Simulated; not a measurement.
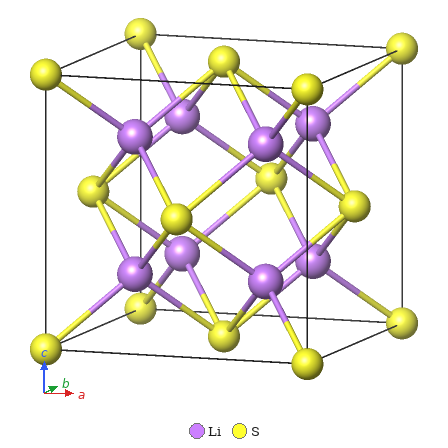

System: Li₂S, space group Fm-3m (No. 225). The picture shows the conventional cell.

Starting cell:
```xyz
3
Lattice="0.0000 2.8445 2.8445 2.8445 0.0000 2.8445 2.8445 2.8445 0.0000" Properties=species:S:1:pos:R:3 pbc="T T T"
Li    1.4223    1.4223    1.4223
Li    4.2668    4.2668    4.2668
S     0.0000    0.0000    0.0000
```

Calculation: volume and cell lengths of one structure relaxed by several density functionals; plane waves with PAW datasets, Γ-centred k mesh. All runs: no spin polarisation.

| setting | value |
| --- | --- |
| occupations | Gaussian |
| smearing width | 0.02 eV |

The space group named is that of the starting cell.

Predict the volume by functional. The cases: PBE; LDA; PBE+D3(BJ).

LDA gives 14.38 Å³/atom, PBE+D3(BJ) 14.39 Å³/atom and PBE 15.48 Å³/atom.

```
functional  volume (Å³/atom)  gap on the k mesh (eV)
       PBE             15.48                   3.394
       LDA             14.38                   3.115
PBE+D3(BJ)             14.39                   3.339
```

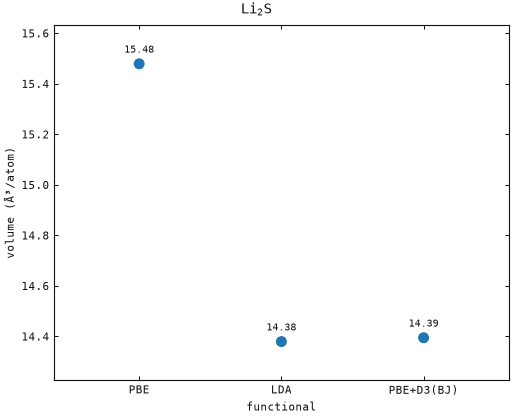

Time and hardware: 3 of the runs behind this (inputs of 3 atoms) took 1.2 to 4.1 s of wall time each, on 1 to 4 threads of Arm Neoverse V2 or Intel Xeon Platinum 8488C (Sapphire Rapids). The hosts were shared with other jobs. The program was a development build.
